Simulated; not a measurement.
# LaCoO3: single-point calculation (part 1 of 2)

- system: LaCoO3 (C2/c, 10 atoms in the cell)
- method: DFT PBE+U, scalar-relativistic, plane waves, PAW, Ueff = 3.3 eV on Co d, spin-polarised

The structure derives from an entry of the Crystallography Open Database. Figures and captions count atoms from 1; the log counts them from 0 in places.

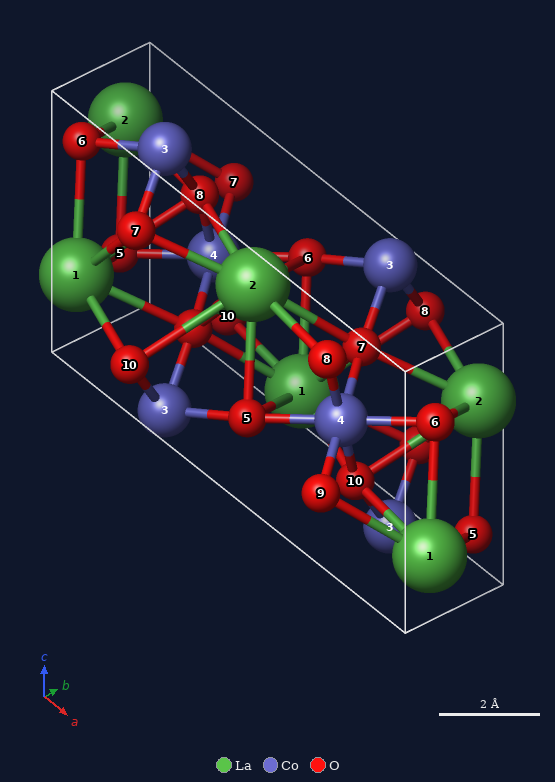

Fig. 1: The structure as given in the input (ball-and-stick view of the cell 2 times as large as that of the calculation, set on its symmetry axes, seen slightly off an axis; atoms are numbered from 1 in the order of the input).

Results in brief:

```tsv
quantity	value
outcome	converged
space group (tolerance 0.01 Å)	C2/c (15)
electrons treated	92
free energy	−26160.9001 eV
Fermi energy	13.081 eV
gap on the k-point mesh	0.97 eV
net moment of the cell	0.00 μB
integrated absolute moment	1.32 μB
pressure	1.96 GPa
largest force (length of the vector)	0.700 eV/Å
hardware	4 threads of Intel Xeon @ 2.50GHz (Skylake/Cascade Lake), 32 GiB of memory available, shared host
wall time	20 s (CPU time 70 s)
peak memory	0.85 GiB
```

Input file:
```yaml
crystal:
  lattice:
    - [4.6380607114, -2.7248226576, 0.0]
    - [4.6380607114, 2.7248226576, 0.0]
    - [-3.0372148024, 0.0, 4.4393705415]
  atoms:
    - { symbol: La, position: [0.74981, 0.25019, 0.25] }
    - { symbol: La, position: [0.25019, 0.74981, 0.75] }
    - { symbol: Co, position: [0.0, 0.5, 0.0], spin: 4.0 }
    - { symbol: Co, position: [0.5, 0.0, 0.5], spin: 4.0 }
    - { symbol: O, position: [0.3068, 0.6932, 0.25] }
    - { symbol: O, position: [0.6932, 0.3068, 0.75] }
    - { symbol: O, position: [0.1961, 0.2625, 0.7052] }
    - { symbol: O, position: [0.7375, 0.8039, 0.7948] }
    - { symbol: O, position: [0.8039, 0.7375, 0.2948] }
    - { symbol: O, position: [0.2625, 0.1961, 0.2052] }
basis:
  ecutwfc: 420
  ecutrho_ratio: 4
kpoints:
  mp_grid: { grid: [4, 4, 4] }
hamiltonian:
  xc: pbe
  hubbard: { sites: [{ species: Co, l: d, u_eff: 3.3 }] }
scf:
  occupations: { method: gaussian, width: 0.05 }
  lower_state_search: "off"
output:
  forces: true
  stress: true
  eigenvalues: true
  populations: true
  hubbard: { sites: [{ species: La, l: f }, { species: Co, l: d }] }
magnetization:
  spin_polarized: true
checkpoint:
  read: start.run
  write: ck
  compress: false
  write_wavefunctions: false
  write_every: 100000
```

Run as:
```bash
dft run input.yaml --threads 4 --pin off --max-ram 8192MiB --backend cpu --events-out ev --progress --plain --runs-dir out
```

Output:
```
La: projections on atomic orbitals take those of the free atom [Kr 4d10] 4f0 5s2 5p6 5d1 6s2, of charge +0.00 (hamiltonian.pseudopotentials.projection_atoms); the dataset's partial waves leave at most 1.9e-5 of an orbital's norm unspanned inside its sphere
Co: projections on atomic orbitals take those of the free atom [Ne] 3s2 3p6 3d7 4s2, of charge +0.00 (hamiltonian.pseudopotentials.projection_atoms); the dataset's partial waves leave at most 1.4e-6 of an orbital's norm unspanned inside its sphere
O: projections on atomic orbitals take those of the free atom [He] 2s2 2p4, of charge +0.00 (hamiltonian.pseudopotentials.projection_atoms); the dataset's partial waves leave at most 1.9e-8 of an orbital's norm unspanned inside its sphere
Engine: dft, x86_64-unknown-linux-gnu
Pseudopotentials: kind: paw
Pseudopotential: La, paw, valence charge 11, recommended cutoff 420 eV (normal), La.paw
Pseudopotential: Co, paw, valence charge 17, recommended cutoff 420 eV (normal), Co.paw
Pseudopotential: O, paw, valence charge 6, recommended cutoff 420 eV (normal), O.paw
Functional definition: PBE
  parameter kappa = 0.804
  parameter beta = 0.06672455060314922
  exchange = pbe_x(kappa = kappa, mu = beta*pi^2/3)
  correlation = pbe_c(beta = beta)
Crystal: 10 atoms, lattice volume = 112.209 Å³
Basis set: ecut = 420 eV, 2175 PW (Γ), exchange–correlation on 72×72×72 points (8 copies of the dense FFT grid, shifted against one another)
Bands: 60, of which v1, the nominal top of the filled ones, is band 46 counted from 1 (45 counted from 0)
Symmetry: 4 space group operations
Space group: C2/c (ITA 15), of the structure as read, at distance tolerance 4.8e-5 Å
Magnetic group: BNS 15.85 (UNI 92), of the structure as read, at distance tolerance 4.8e-5 Å
k-points: 24 of 64
Non-local potential: La, projectors of the file, l = 0: 3, l = 1: 2, l = 2: 2, l = 3: 3
Non-local potential: Co, projectors of the file, l = 0: 3, l = 1: 2, l = 2: 3, l = 3: 1
Non-local potential: O, projectors of the file, l = 0: 2, l = 1: 2, l = 2: 1
PAW form: soft (Blöchl's): semilocal exchange-correlation on the pseudo side does not see the compensation charge
PAW one-centre angular grid: La, 590 points (default); XC on 64 Gauss nodes
PAW one-centre angular grid: Co, 590 points (default); XC on 64 Gauss nodes
PAW one-centre angular grid: O, 110 points (default); XC on 64 Gauss nodes
Initial density: read from a saved state, or passed on in memory by an earlier SCF of this step, an earlier step, the calling program or the single point that the run made first
Stability of the state it starts from, as read at its close in the collinear treatment: could not be told (lowest Ritz value 0.038 of the free energy's curvature over one without interaction, by its minimisation under the symmetry group of the SCF that read it); nothing settles its magnetic order
Starting moments: Σ|m| = 8 μB on 2 of 10 sites; this step starts from the density that it was given
Initial wavefunctions: pseudopotential atomic-orbital guess
Functional: x = pbe(κ = 0.804, μ = 0.2195149727645171), c = pbe(β = 0.06672455060314922)
iter 1 solved again at ethr=1.51e-8 eV; its pass at ethr=3.10e-3 eV (dr2=1.39e-5 eV) is discarded
SCF iter   1: F=—  HF=-26160.900107 eV  |F-HF|=—  |Δ(HF+E_count)|=         —  Δρ=1.12e-4 (↑1.12e-4 ↓8.37e-5)  dr2=1.95e-5  dr2_m=3.56e-6  M=0.000 μB ∫|m|=0.802 μB  β_m=0.30  ethr=1.51e-8  ⟨swp⟩=5.0  Hψ=23464  notcnv=0
preconditioner: auto → Resta (q_TF=auto, 2.639 Å⁻¹)  ε∞=7.3  [insulator: Δε(μ)=0.976 eV  Ē_g=12.140 eV  σ=0.050 eV  W_gap=1.00  n_scr=26 (ndim 8)  ℏωp=30.6 eV  f_vac=0.000  D(μ)=0.00/eV (n_scr^D=0)  ε∞_Penn≈7.3]
spin=Collinear: Resta preconditioning applied to the charge; magnetization (m = ρ↑ − ρ↓) channel mixes plain (no charge-response kernel on spin).
SCF iter   2: F=—  HF=-26160.900110 eV  |F-HF|=—  |Δ(HF+E_count)|=   2.60e-6  Δρ=7.94e-5 (↑5.70e-5 ↓7.94e-5)  dr2=4.95e-6  dr2_m=2.68e-6  M=0.000 μB ∫|m|=0.802 μB  β_m=0.42  ethr=1.51e-8  ⟨swp⟩=2.0  Hψ=4032  notcnv=0
SCF iter   3: F=—  HF=-26160.900112 eV  |F-HF|=—  |Δ(HF+E_count)|=   2.25e-6  Δρ=5.06e-5 (↑4.98e-5 ↓5.06e-5)  dr2=1.63e-6  dr2_m=1.80e-6  M=0.000 μB ∫|m|=0.802 μB  β_m=0.71  ethr=5.38e-9  ⟨swp⟩=2.0  Hψ=3796  notcnv=0
SCF iter   4: F=—  HF=-26160.900116 eV  |F-HF|=—  |Δ(HF+E_count)|=   4.30e-6  Δρ=3.66e-5 (↑2.30e-5 ↓3.66e-5)  dr2=1.17e-6  dr2_m=5.64e-7  M=0.000 μB ∫|m|=0.801 μB  β_m=0.78  ethr=1.77e-9  ⟨swp⟩=2.0  Hψ=5085  notcnv=0
SCF iter   5: F=—  HF=-26160.900117 eV  |F-HF|=—  |Δ(HF+E_count)|=   1.16e-6  Δρ=2.57e-5 (↑2.57e-5 ↓1.42e-5)  dr2=4.32e-7  dr2_m=2.67e-7  M=0.000 μB ∫|m|=0.801 μB  β_m=0.89  ethr=1.27e-9  ⟨swp⟩=2.0  Hψ=5086  notcnv=0
SCF iter   6: F=—  HF=-26160.900119 eV  |F-HF|=—  |Δ(HF+E_count)|=   1.26e-6  Δρ=1.67e-5 (↑1.67e-5 ↓1.47e-5)  dr2=4.61e-7  dr2_m=9.62e-8  M=0.000 μB ∫|m|=0.800 μB  β_m=0.94  ethr=4.70e-10  ⟨swp⟩=2.0  Hψ=5085  notcnv=0
SCF iter   7: F=—  HF=-26160.900119 eV  |F-HF|=—  |Δ(HF+E_count)|=   6.68e-7  Δρ=1.39e-5 (↑1.39e-5 ↓1.14e-5)  dr2=3.41e-7  dr2_m=5.93e-8  M=0.000 μB ∫|m|=0.800 μB  β_m=0.97  ethr=4.70e-10  ⟨swp⟩=2.0  Hψ=5082  notcnv=0
SCF iter   8: F=—  HF=-26160.900120 eV  |F-HF|=—  |Δ(HF+E_count)|=   6.05e-7  Δρ=1.43e-5 (↑1.43e-5 ↓1.17e-5)  dr2=4.30e-7  dr2_m=3.35e-8  M=0.000 μB ∫|m|=0.800 μB  β_m=0.99  ethr=3.71e-10  ⟨swp⟩=2.0  Hψ=4708  notcnv=0
SCF iter   9: F=—  HF=-26160.900121 eV  |F-HF|=—  |Δ(HF+E_count)|=   6.88e-7  Δρ=1.07e-5 (↑9.20e-6 ↓1.07e-5)  dr2=2.44e-7  dr2_m=1.60e-8  M=0.000 μB ∫|m|=0.800 μB  β_m=0.99  ethr=3.71e-10  ⟨swp⟩=2.0  Hψ=5088  notcnv=0
SCF iter  10: F=—  HF=-26160.900121 eV  |F-HF|=—  |Δ(HF+E_count)|=   2.24e-7  Δρ=7.90e-6 (↑7.54e-6 ↓7.90e-6)  dr2=1.37e-7  dr2_m=1.21e-8  M=0.000 μB ∫|m|=0.800 μB  β_m=1.00  ethr=2.65e-10  ⟨swp⟩=2.5  Hψ=4433  notcnv=0
iter 11 did not close the SCF: its close was put off for a magnetic moment that had not settled (scf_convergence_deferred on its scf_iter line)
SCF iter  11: F=-26160.900121 eV  HF=-26160.900121 eV  |F-HF|=2.24e-8  |Δ(HF+E_count)|=   3.40e-7  Δρ=6.42e-6 (↑4.48e-6 ↓6.42e-6)  dr2=5.75e-8  dr2_m=1.15e-8  M=0.000 μB ∫|m|=0.800 μB  β_m=1.00  ethr=1.09e-10  ⟨swp⟩=5.9  Hψ=11075  notcnv=0
iter 12 did not close the SCF: its close was put off for a magnetic moment that had not settled (scf_convergence_deferred on its scf_iter line)
SCF iter  12: F=-26160.900121 eV  HF=-26160.900121 eV  |F-HF|=5.52e-9  |Δ(HF+E_count)|=   2.79e-7  Δρ=3.51e-6 (↑3.49e-6 ↓3.51e-6)  dr2=1.32e-8  dr2_m=7.16e-9  M=0.000 μB ∫|m|=0.800 μB  β_m=1.00  ethr=6.25e-11  ⟨swp⟩=2.4  Hψ=10319  notcnv=0
iter 13 did not close the SCF: its close was put off for a magnetic moment that had not settled (scf_convergence_deferred on its scf_iter line)
SCF iter  13: F=-26160.900122 eV  HF=-26160.900122 eV  |F-HF|=8.77e-9  |Δ(HF+E_count)|=   1.41e-7  Δρ=2.53e-6 (↑2.53e-6 ↓2.24e-6)  dr2=1.25e-9  dr2_m=4.96e-9  M=0.000 μB ∫|m|=0.800 μB  β_m=1.00  ethr=1.44e-11  ⟨swp⟩=2.0  Hψ=10027  notcnv=0
iter 14 did not close the SCF: its close was put off for a magnetic moment that had not settled (scf_convergence_deferred on its scf_iter line)
SCF iter  14: F=-26160.900122 eV  HF=-26160.900122 eV  |F-HF|=5.11e-9  |Δ(HF+E_count)|=   1.12e-7  Δρ=1.94e-6 (↑1.94e-6 ↓1.62e-6)  dr2=8.62e-10  dr2_m=2.94e-9  M=0.000 μB ∫|m|=0.800 μB  β_m=1.00  ethr=1.36e-12  ⟨swp⟩=2.0  Hψ=10395  notcnv=0
iter 15 did not close the SCF: its close was put off for a magnetic moment that had not settled (scf_convergence_deferred on its scf_iter line)
SCF iter  15: F=-26160.900122 eV  HF=-26160.900122 eV  |F-HF|=2.83e-9  |Δ(HF+E_count)|=   4.51e-8  Δρ=1.45e-6 (↑1.45e-6 ↓1.38e-6)  dr2=6.17e-10  dr2_m=1.78e-9  M=0.000 μB ∫|m|=0.800 μB  β_m=1.00  ethr=1.00e-12  ⟨swp⟩=2.0  Hψ=9196  notcnv=0
iter 16 did not close the SCF: its close was put off for a magnetic moment that had not settled (scf_convergence_deferred on its scf_iter line)
SCF iter  16: F=-26160.900122 eV  HF=-26160.900122 eV  |F-HF|=1.56e-9  |Δ(HF+E_count)|=   3.98e-8  Δρ=1.28e-6 (↑1.28e-6 ↓1.16e-6)  dr2=2.96e-9  dr2_m=6.24e-10  M=0.000 μB ∫|m|=0.800 μB  β_m=1.00  ethr=1.00e-12  ⟨swp⟩=2.0  Hψ=9955  notcnv=0
SCF iter  17: F=-26160.900122 eV  HF=-26160.900122 eV  |F-HF|=3.90e-9  |Δ(HF+E_count)|=   6.74e-9  Δρ=1.57e-6 (↑1.18e-6 ↓1.57e-6)  dr2=5.27e-9  dr2_m=3.86e-10  M=0.000 μB ∫|m|=0.800 μB  ethr=1.00e-12  ⟨swp⟩=1.9  Hψ=8943  notcnv=0
SCF 1 converged in 17 iterations: F = -26160.900122 eV  dr2 = 5.27e-9
  greatest PAW one-centre occupation: 1.000 electrons in one spin orbital (limit 2), on the Co atom at site 3 (counted from 0), in its partial waves of l = 0
```

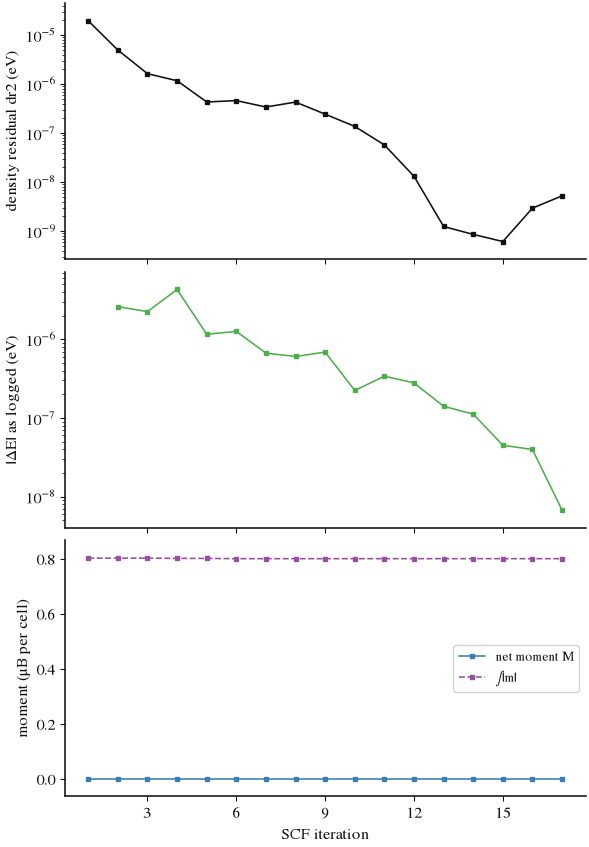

Fig. 2: Convergence of the self-consistent field: density residual dr2, size of the energy change and magnetic moment against the SCF iteration. The residual comes down, with one marked jump up, by a factor of about 5, at step 16. The net moment stays at 0.0 μB per cell.

```
SCF converged after 17 iterations
Magnetization: 0.0000 μB (46.0000 up, 46.0000 down)
Absolute magnetization: 1.3234 μB (∫|ρ↑−ρ↓|, with the PAW one-centre terms)
Spin contamination: 0.6381 ħ² per cell (⟨S²⟩ above its minimum at these occupations)
Per-site moments (μB) at R_I (Å): [(0.0008125283488492267, 0.9958770405732852), (0.0008125283488492587, 0.9958770405732852), (-0.009354536080389532, 0.7830305912504021), (-0.009354536080389518, 0.7830305912504021), (0.017397720457033035, 0.7999004505837545), (0.01739772045703307, 0.7999004505837545), (-0.004414743881979061, 0.7830305912504021), (-0.0044147438819791395, 0.7830305912504023), (-0.0044147438819790745, 0.7830305912504023), (-0.0044147438819790216, 0.7830305912504021)]
Free energy (F): -26160.900122 eV
Harris-Foulkes:  -26160.900122 eV  (|F-HF|=3.90e-9)
Internal energy: -26160.900122 eV  (E = F + TS)
E sigma→0 (E₀):  -26160.900122 eV
Fermi energy:    13.080937 eV
```
